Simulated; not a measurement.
## Ti₆O: geometry relaxation (part 2 of 2)

Continued. System: Ti₆O (slab, 7 atoms in the cell). Method: DFT PBEsol, scalar-relativistic, plane waves, PAW, PAW set soft_1, no spin polarisation; cutoff 420 eV, 9×6×1 k-mesh, Gaussian smearing of 0.1 eV. The structure derives from an entry of the Crystallography Open Database. The input holds or restrains some coordinates.

Geometry of the input (Å; fractional positions):
```
2.9000  0.0000  0.0000
0.0000  4.5906  0.0000
0.0000  0.0000  21.2063
Ti 0.0000  0.7500  0.1886
Ti 0.5000  0.2500  0.2281
Ti 0.5000  0.7500  0.3071
Ti 0.0000  0.2500  0.3454
Ti 0.0000  0.7500  0.4206
Ti 0.5000  0.2500  0.4577
O  0.8333  0.5500  0.5058
```

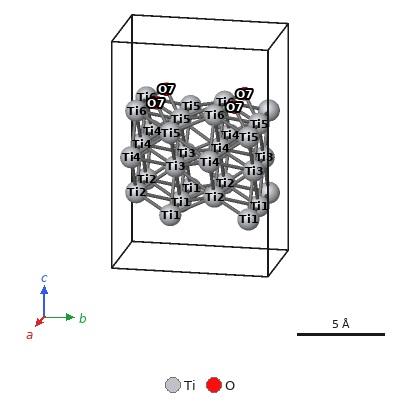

**Figure 1.** The geometry at step 2 of the log (ball-and-stick view of the 2 × 2 repeat of the cell, with the vacuum cut short, seen slightly off an axis; atoms are numbered from 1 in the order of the input).

## Log, continued
```
SCF iter   1: F=—  HF=-15402.778048 eV  |F-HF|=—  |Δ(HF+E_count)|=         —  Δρ=4.16e-3  dr2=1.01e-1  ethr=8.79e-4  p=-0.075 e·Å  D=-4.80e-2 V/Å  ΔV_dip=1.02 eV  dr2_dipole=2.15e-2  V_vac-E_F(+/−)=4.84/3.82 eV  ⟨swp⟩=3.7  Hψ=2640  notcnv=0  defer=20
efield: sawtooth ramp at fractional position 0.8272 (handed on by an earlier solve), width 0.0400; the density the first Hamiltonian is built on has a dipole p = -0.075 e·Å; the dipole correction subtracts the counter field D = -4.80e-2 V/Å, which shifts the + side's vacuum level by +1.02 eV against the − side's; the planar-averaged density in the ramp window peaks in size at 2.7e-6 e/Å³
preconditioner: auto → LDOS  [metal: Δε(μ)=0.029 eV  Ē_g=2.940 eV  σ=0.100 eV  W_gap=0.16  n_scr=42 (ndim 8)  ℏωp=11.7 eV  f_vac=0.559  D(μ)=10.19/eV (n_scr^D=64)  β→1.0]
SCF iter   2: F=—  HF=-15402.757134 eV  |F-HF|=—  |Δ(HF+E_count)|=   2.09e-2  Δρ=2.49e-3  dr2=2.89e-2  ethr=1.29e-4  p=-0.037 e·Å  D=-2.35e-2 V/Å  ΔV_dip=0.50 eV  dr2_dipole=4.17e-3  V_vac-E_F(+/−)=4.32/3.82 eV  ⟨swp⟩=3.0  Hψ=2360  notcnv=0  defer=17
SCF iter   3: F=—  HF=-15402.752558 eV  |F-HF|=—  |Δ(HF+E_count)|=   4.58e-3  Δρ=6.64e-4  dr2=3.98e-3  ethr=3.71e-5  p=-0.046 e·Å  D=-2.93e-2 V/Å  ΔV_dip=0.62 eV  dr2_dipole=7.92e-4  V_vac-E_F(+/−)=4.44/3.82 eV  ⟨swp⟩=2.3  Hψ=1961  notcnv=0  defer=17
SCF iter   4: F=—  HF=-15402.752417 eV  |F-HF|=—  |Δ(HF+E_count)|=   1.41e-4  Δρ=2.68e-4  dr2=1.03e-3  ethr=5.11e-6  p=-0.044 e·Å  D=-2.84e-2 V/Å  ΔV_dip=0.60 eV  dr2_dipole=2.90e-4  V_vac-E_F(+/−)=4.42/3.82 eV  ⟨swp⟩=2.1  Hψ=1948  notcnv=0  defer=17
SCF iter   5: F=—  HF=-15402.752485 eV  |F-HF|=—  |Δ(HF+E_count)|=   6.73e-5  Δρ=1.74e-4  dr2=1.55e-4  ethr=1.32e-6  p=-0.044 e·Å  D=-2.79e-2 V/Å  ΔV_dip=0.59 eV  dr2_dipole=5.31e-6  V_vac-E_F(+/−)=4.41/3.82 eV  ⟨swp⟩=2.0  Hψ=1731  notcnv=0  defer=17
SCF iter   6: F=-15402.752456 eV  HF=-15402.752455 eV  |F-HF|=6.65e-7  |Δ(HF+E_count)|=   2.94e-5  Δρ=2.27e-5  dr2=2.00e-6  ethr=1.28e-7  p=-0.044 e·Å  D=-2.79e-2 V/Å  ΔV_dip=0.59 eV  dr2_dipole=3.72e-9  V_vac-E_F(+/−)=4.41/3.82 eV  ⟨swp⟩=20.8  Hψ=13363  notcnv=0
SCF 3 converged in 6 iterations: F = -15402.752456 eV  dr2 = 2.00e-6
  Residual-converged pass: ⟨swp⟩=1.1  Hψ=1430  notcnv=0  max |occ|·‖R‖ = 7.1e-9 eV (tolerance 1.0e-8 eV)  dr2=2.00e-6  dr2_onsite=1.01e-7  max |Δocc| = 6.3e-11
relax step   3: F+E_penalty+E_count = -15402.75245588 eV  Δ(F+E_penalty+E_count) = -6.447e-2 eV  max|allowed force component| = 2.355e-1 eV/Å  Δτ_max = 0.1025 Å  (6 SCF iters, dr2 threshold 1.00e-4 eV, accepted)
SCF iter   1: F=—  HF=-15402.754316 eV  |F-HF|=—  |Δ(HF+E_count)|=         —  Δρ=5.70e-4  dr2=1.83e-3  ethr=2.11e-5  p=-0.044 e·Å  D=-2.79e-2 V/Å  ΔV_dip=0.59 eV  dr2_dipole=2.99e-4  V_vac-E_F(+/−)=4.41/3.82 eV  ⟨swp⟩=2.0  Hψ=2194  notcnv=0  defer=1
efield: sawtooth ramp at fractional position 0.8272 (handed on by an earlier solve), width 0.0400; the density the first Hamiltonian is built on has a dipole p = -0.044 e·Å; the dipole correction subtracts the counter field D = -2.79e-2 V/Å, which shifts the + side's vacuum level by +0.59 eV against the − side's; the planar-averaged density in the ramp window peaks in size at 2.7e-6 e/Å³
preconditioner: auto → LDOS  [metal: Δε(μ)=0.024 eV  Ē_g=2.949 eV  σ=0.100 eV  W_gap=0.13  n_scr=42 (ndim 8)  ℏωp=11.7 eV  f_vac=0.559  D(μ)=9.99/eV (n_scr^D=64)  β→1.0]
SCF iter   2: F=—  HF=-15402.754061 eV  |F-HF|=—  |Δ(HF+E_count)|=   2.55e-4  Δρ=3.12e-4  dr2=4.74e-4  ethr=2.35e-6  p=-0.048 e·Å  D=-3.09e-2 V/Å  ΔV_dip=0.65 eV  dr2_dipole=6.44e-5  V_vac-E_F(+/−)=4.47/3.82 eV  ⟨swp⟩=2.9  Hψ=2140  notcnv=0  defer=3
SCF iter   3: F=—  HF=-15402.754007 eV  |F-HF|=—  |Δ(HF+E_count)|=   5.39e-5  Δρ=7.84e-5  dr2=4.97e-5  ethr=6.08e-7  p=-0.047 e·Å  D=-3.01e-2 V/Å  ΔV_dip=0.64 eV  dr2_dipole=6.86e-6  V_vac-E_F(+/−)=4.46/3.82 eV  ⟨swp⟩=2.5  Hψ=1755  notcnv=0  defer=3
SCF iter   4: F=—  HF=-15402.754009 eV  |F-HF|=—  |Δ(HF+E_count)|=   1.50e-6  Δρ=2.74e-5  dr2=8.94e-6  ethr=6.38e-8  p=-0.047 e·Å  D=-3.02e-2 V/Å  ΔV_dip=0.64 eV  dr2_dipole=2.40e-6  V_vac-E_F(+/−)=4.46/3.82 eV  ⟨swp⟩=2.6  Hψ=2150  notcnv=0  defer=3
SCF iter   5: F=-15402.754010 eV  HF=-15402.754011 eV  |F-HF|=6.58e-7  |Δ(HF+E_count)|=   2.17e-6  Δρ=1.53e-5  dr2=1.22e-6  ethr=4.44e-9  p=-0.047 e·Å  D=-3.02e-2 V/Å  ΔV_dip=0.64 eV  dr2_dipole=4.58e-8  V_vac-E_F(+/−)=4.46/3.82 eV  ⟨swp⟩=19.1  Hψ=13170  notcnv=0
SCF 4 converged in 5 iterations: F = -15402.754010 eV  dr2 = 1.22e-6
relax step   4: F+E_penalty+E_count = -15402.75401024 eV  Δ(F+E_penalty+E_count) = -1.554e-3 eV  max|allowed force component| = 1.219e-3 eV/Å  Δτ_max = 0.0131 Å  (5 SCF iters, dr2 threshold 3.47e-6 eV, accepted)
iter 1 solved again at ethr=1.58e-9 eV; its pass at ethr=3.10e-3 eV (dr2=1.23e-6 eV) is discarded
SCF iter   1: F=—  HF=-15402.753965 eV  |F-HF|=—  |Δ(HF+E_count)|=         —  Δρ=1.53e-5  dr2=1.23e-6  ethr=1.58e-9  p=-0.047 e·Å  D=-3.02e-2 V/Å  ΔV_dip=0.64 eV  dr2_dipole=4.80e-8  V_vac-E_F(+/−)=4.46/3.82 eV  ⟨swp⟩=1.0  Hψ=3304  notcnv=0
efield: sawtooth ramp at fractional position 0.8272 (handed on by an earlier solve), width 0.0400; the density the first Hamiltonian is built on has a dipole p = -0.047 e·Å; the dipole correction subtracts the counter field D = -3.02e-2 V/Å, which shifts the + side's vacuum level by +0.64 eV against the − side's; the planar-averaged density in the ramp window peaks in size at 2.6e-6 e/Å³
preconditioner: auto → LDOS  [metal: Δε(μ)=0.024 eV  Ē_g=2.946 eV  σ=0.100 eV  W_gap=0.14  n_scr=42 (ndim 8)  ℏωp=11.7 eV  f_vac=0.559  D(μ)=10.02/eV (n_scr^D=64)  β→1.0]
SCF iter   2: F=—  HF=-15402.754011 eV  |F-HF|=—  |Δ(HF+E_count)|=   4.63e-5  Δρ=1.62e-5  dr2=1.65e-6  ethr=1.58e-9  p=-0.047 e·Å  D=-3.02e-2 V/Å  ΔV_dip=0.64 eV  dr2_dipole=7.55e-8  V_vac-E_F(+/−)=4.46/3.82 eV  ⟨swp⟩=2.0  Hψ=2247  notcnv=0
SCF iter   3: F=-15402.754011 eV  HF=-15402.754011 eV  |F-HF|=8.20e-10  |Δ(HF+E_count)|=   1.18e-7  Δρ=1.59e-6  dr2=1.78e-8  ethr=1.28e-10  p=-0.047 e·Å  D=-3.02e-2 V/Å  ΔV_dip=0.64 eV  dr2_dipole=2.83e-9  V_vac-E_F(+/−)=4.46/3.82 eV  ⟨swp⟩=10.0  Hψ=9985  notcnv=0
SCF 5 converged in 3 iterations: F = -15402.754011 eV  dr2 = 1.78e-8
relax step   5: F+E_penalty+E_count = -15402.75401104 eV  Δ(F+E_penalty+E_count) = -7.956e-7 eV  max|allowed force component| = 1.345e-3 eV/Å  Δτ_max = 0.0000 Å  (3 SCF iters, accepted)
WARN: The input density's exchange-correlation potential varies sharply where the density is thin. Do not read a vacuum level from v_tot or v_xc, or from such a field of the output density. On a cell that repeats whose density bears no net charge and no dipole along the vacuum's axis use v_es (v_loc + v_h of the components); under efield.dipole_correction with no amplitude use v_es + v_field, which holds any external_charges[].barrier, or the levels of the report's work_function block, which leave it out; under a non-zero efield.amplitude the vacuum is tilted and has no level; on a cell that repeats and bears such a dipole with no correction it is tilted too, and efield.dipole_correction with no amplitude gives each side of its ramp a level where efield: is served; in a cell that repeats whose density bears a net charge (total_charge, or a fill off its count) it is curved and has none; of a slab under crystal.periodic whose density bears no net charge use v_es, which has a level on each side, short of where the two are joined; of another it falls or rises all the way out and has none; of a slab beside external_charges read slab_vacuum_level instead, which it has where they leave it neutral. The grid or the basis barely resolves most such structure, and the values can differ between equally converged runs; as a rule a tighter scf.convergence.dr2_threshold does not remove it. Where the density itself ripples (under the LDA too) a higher basis.ecutwfc lessens it. The files hold the spikes' plane waves up to the density's cutoff. Files: v_tot and the like, and their columns of v_z.tsv (output.write_potential); v_xc and the like, and their columns of v_comp_z.tsv (output.write_potential_components); where files of the output density stand in their place, no point of their own thin density is over the threshold below, and this is of outcome.potential() and, of a run that writes arrays (npy), the arrays of these names. Measured: with its Gaussian average of σ = 0.25 Å subtracted twice, the exchange-correlation potential is over 0.1 eV at 11 of the grid points where the equally averaged density (valence and model cores) is under 1e-3 e/Å³, and 0.115 eV at the most among them, at an averaged density of 1.9e-7 e/Å³. See output.write_potential in the manual, Limitations
SCF converged after 3 iterations
Free energy (F): -15402.754011 eV
Harris-Foulkes:  -15402.754011 eV  (|F-HF|=8.20e-10)
Internal energy: -15402.703893 eV  (E = F + TS)
E sigma→0 (E₀):  -15402.728952 eV
Entropy (-TS):   -0.050118 eV (-7.160 meV/atom)
Fermi energy:    2.613638 eV
Dipole field:    D = -0.030181 V/Å  (p = -0.047087 e·Å, saw-weighted, corrected)
Work function:   Φ+ = 4.4599 eV   Φ− = 3.8199 eV
Levels:          The Fermi level and band energies are counted from a zero that moves with the ramp; work functions are not
--- Per-component energies (eV) ---
  E_band       = -1760.136944
  E_kinetic    = 1858.170027
  E_local      = -65272.254730  (includes V_loc(G=0)·N_el)
  E_nonlocal   = 426.131681
  E_hartree    = 31637.020356
  E_xc         = -760.653404
  E_vxc        = -958.533491  (∫ρ·V_xc dr)
  E_paw        = -6261.805944  (= ΣΔE_a)
  E_vpaw       = -1087.216549  (= ΣTr[D̂ρ^β])
  E_aug_tail   = 0.000275  (compensation charges beyond the density's cutoff)
  E_efield     = 0.000711  (sawtooth field / dipole correction)
  E_vefield    = -0.483599  (∫n·V_field dr)
  E_ewald      = 22969.815540
  E_core_change = 0.871595  (= ΣΔE_core)
  E_smearing   = -0.050118  (= −TS)
  E_closure    = -0.000000  (closes the sum)
  Σ components = -15402.754011   (vs F -15402.754011, Δ=0.00e0)
--- Forces (eV/Å), atoms counted from 1 ---
  atom   1  Ti    -0.00433932     0.02592233     0.35428026
  atom   2  Ti    -0.00314163    -0.06296514     0.06398644
  atom   3  Ti     0.04698865     0.10749092    -0.64350625
  atom   4  Ti    -0.09379239    -0.00159678    -0.65026677
  atom   5  Ti    -0.07956953     0.37205740     0.45549933
  atom   6  Ti    -0.40588487     0.08795420     0.41864710
  atom   7  O      0.53975658    -0.52885724     0.00134486
  max |Σ_I F_I| component: 1.75e-5 eV/Å
--- Band table (eV; the first three rows and the last of 28) ---
  k-point 0: bands = ["-54.1935", "-54.1289", "-53.8830", "-53.8116", "-53.7527", "-53.6751", "-30.9594", "-30.7012", "-30.6702", "-30.6512", "-30.4601", "-30.4579", "-30.3358", "-30.2241", "-30.2198", "-30.1144", "-30.0865", "-30.0423", "-30.0041", "-29.9951", "-29.9456", "-29.9145", "-29.8342", "-29.8129", "-16.0803", "-3.1542", "-2.6131", "-2.3168", "-1.6672", "-1.2602", "0.0243", "0.3876", "0.6751", "0.9795", "1.5942", "2.0477", "2.0689", "2.5618", "2.8231", "3.1018", "3.2299", "3.4562", "3.5087", "3.5536", "3.6511", "3.7355", "3.8453"]
  k-point 1: bands = ["-54.1904", "-54.1266", "-53.8825", "-53.8104", "-53.7536", "-53.6819", "-30.9360", "-30.7164", "-30.6720", "-30.6084", "-30.5201", "-30.3887", "-30.3286", "-30.2370", "-30.2127", "-30.1185", "-30.0908", "-30.0561", "-30.0079", "-30.0053", "-29.9410", "-29.8990", "-29.8735", "-29.8233", "-16.0729", "-3.0340", "-2.6054", "-2.2625", "-1.6237", "-1.1202", "0.0328", "0.3037", "0.6595", "1.1382", "1.5554", "1.9132", "2.0221", "2.6058", "2.8722", "3.0346", "3.2855", "3.3669", "3.4169", "3.4963", "3.5353", "3.6737", "3.7369"]
  k-point 2: bands = ["-54.1839", "-54.1220", "-53.8823", "-53.8068", "-53.7535", "-53.6978", "-30.8848", "-30.7308", "-30.6904", "-30.5280", "-30.5224", "-30.3752", "-30.3098", "-30.2309", "-30.1970", "-30.1429", "-30.1146", "-30.0894", "-30.0173", "-30.0012", "-29.9470", "-29.9221", "-29.8916", "-29.8508", "-16.0583", "-2.9411", "-2.4666", "-1.9518", "-1.5271", "-0.7402", "-0.2074", "0.0284", "0.4743", "1.4108", "1.6980", "1.8164", "2.1240", "2.5696", "2.7871", "2.8991", "3.0550", "3.1663", "3.2440", "3.3987", "3.5376", "3.6112", "3.7118"]
  k-point 27: bands = ["-54.1353", "-54.0773", "-53.8368", "-53.7675", "-53.7078", "-53.6679", "-30.8972", "-30.6835", "-30.6562", "-30.6082", "-30.5899", "-30.4916", "-30.4570", "-30.4274", "-30.3493", "-30.3169", "-30.2815", "-30.1975", "-30.1641", "-30.1209", "-30.0113", "-29.9881", "-29.9588", "-29.9242", "-15.8077", "-3.2316", "-2.3788", "-2.0663", "-0.0734", "0.3780", "0.5735", "0.6688", "0.9586", "1.1420", "1.4390", "1.5858", "1.7906", "1.8560", "2.2726", "2.6613", "2.8946", "3.1065", "3.2338", "3.3283", "3.4771", "3.6925", "3.9730"]
--- Relaxed structure (5 steps of the walk, 5 accepted, 0 SCFs on fresh bases) ---
  F+E_penalty+E_count = -15402.75401104 eV   max|allowed force component| = 1.345e-3 eV/Å
  atoms:
    - { symbol: Ti, position: [0.0, 0.75, 0.1886236106] }
    - { symbol: Ti, position: [0.5, 0.25, 0.22810009770000003] }
    - { symbol: Ti, position: [0.5, 0.75, 0.3070530716] }
    - { symbol: Ti, position: [0.0, 0.25, 0.3454090437] }
    - { symbol: Ti, position: [0.0, 0.75, 0.4205530428] }
    - { symbol: Ti, position: [0.5, 0.25, 0.4577071195] }
    - { symbol: O, position: [0.8333333333, 0.55, 0.49260052783789193] }
```

## Trajectory as extended XYZ (Å, eV, eV/Å), 5 frames, from step=1 to step=5
```
7
Lattice="2.9000 0.0000 0.0000 0.0000 4.5906 0.0000 0.0000 0.0000 21.2063" Properties=species:S:1:pos:R:3:forces:R:3 step=1 energy=-15402.19071
Ti    0.0000    3.4429    4.0000   -0.0050   0.0258   0.3563
Ti    1.4500    1.1476    4.8371   -0.0066  -0.0759   0.0305
Ti    1.4500    3.4429    6.5114    0.0486   0.1313  -0.5417
Ti    0.0000    1.1476    7.3248   -0.0768   0.0321  -0.5068
Ti    0.0000    3.4429    8.9184   -0.3913  -0.7238   2.2070
Ti    1.4500    1.1476    9.7063    0.3883   1.7778   2.0635
O     2.4166    2.5248   10.7263    0.0427  -1.1676  -3.6089
7
Lattice="2.9000 0.0000 0.0000 0.0000 4.5906 0.0000 0.0000 0.0000 21.2063" Properties=species:S:1:pos:R:3:forces:R:3 step=2 energy=-15402.68798
Ti    0.0000    3.4429    4.0000   -0.0040   0.0267   0.3545
Ti    1.4500    1.1476    4.8371   -0.0051  -0.0705   0.0522
Ti    1.4500    3.4429    6.5114    0.0473   0.1217  -0.6093
Ti    0.0000    1.1476    7.3248   -0.0902   0.0178  -0.6020
Ti    0.0000    3.4429    8.9184   -0.2650  -0.1639   1.2812
Ti    1.4500    1.1476    9.7063   -0.0873   0.7417   0.9533
O     2.4166    2.5248   10.5356    0.4045  -0.6729  -1.4304
7
Lattice="2.9000 0.0000 0.0000 0.0000 4.5906 0.0000 0.0000 0.0000 21.2063" Properties=species:S:1:pos:R:3:forces:R:3 step=3 energy=-15402.75246
Ti    0.0000    3.4429    4.0000   -0.0044   0.0259   0.3541
Ti    1.4500    1.1476    4.8371   -0.0028  -0.0619   0.0658
Ti    1.4500    3.4429    6.5114    0.0470   0.1056  -0.6486
Ti    0.0000    1.1476    7.3248   -0.0941  -0.0054  -0.6564
Ti    0.0000    3.4429    8.9184   -0.0423   0.4705   0.3078
Ti    1.4500    1.1476    9.7063   -0.4573  -0.0153   0.3411
O     2.4166    2.5248   10.4331    0.5541  -0.5188   0.2355
7
Lattice="2.9000 0.0000 0.0000 0.0000 4.5906 0.0000 0.0000 0.0000 21.2063" Properties=species:S:1:pos:R:3:forces:R:3 step=4 energy=-15402.75401
Ti    0.0000    3.4429    4.0000   -0.0043   0.0260   0.3543
Ti    1.4500    1.1476    4.8371   -0.0031  -0.0631   0.0640
Ti    1.4500    3.4429    6.5114    0.0470   0.1080  -0.6436
Ti    0.0000    1.1476    7.3248   -0.0938  -0.0024  -0.6506
Ti    0.0000    3.4429    8.9184   -0.0796   0.3728   0.4557
Ti    1.4500    1.1476    9.7063   -0.4058   0.0874   0.4189
O     2.4166    2.5248   10.4462    0.5397  -0.5288   0.0012
7
Lattice="2.9000 0.0000 0.0000 0.0000 4.5906 0.0000 0.0000 0.0000 21.2063" Properties=species:S:1:pos:R:3:forces:R:3 step=5 energy=-15402.75401
Ti    0.0000    3.4429    4.0000   -0.0043   0.0259   0.3543
Ti    1.4500    1.1476    4.8371   -0.0031  -0.0630   0.0640
Ti    1.4500    3.4429    6.5114    0.0470   0.1075  -0.6435
Ti    0.0000    1.1476    7.3248   -0.0938  -0.0016  -0.6503
Ti    0.0000    3.4429    8.9184   -0.0796   0.3721   0.4555
Ti    1.4500    1.1476    9.7063   -0.4059   0.0880   0.4186
O     2.4166    2.5248   10.4462    0.5398  -0.5289   0.0013
```

## Summary

- outcome: converged under the restraints of the input
- electrons treated: 78
- free energy: −15402.7540 eV
- work function, top face: 4.46 eV
- work function, bottom face: 3.82 eV
- Fermi energy: 2.614 eV
- gap on the k-point mesh: none (metallic)
- final volume: 282.31 Å³
- work function (upper face): 4.46 eV
- largest force (length of the vector) at the end, held atoms and coordinates included: 0.756 eV/Å
- hardware: 2 threads of Arm Neoverse V1, 24 GiB of memory available, shared host
- wall time: 2 min (CPU time 4 min)
- peak memory: 0.64 GiB

## Notes

Warnings of the run: the PAW datasets were made with another functional; the exchange-correlation potential is rough where the density is thin.
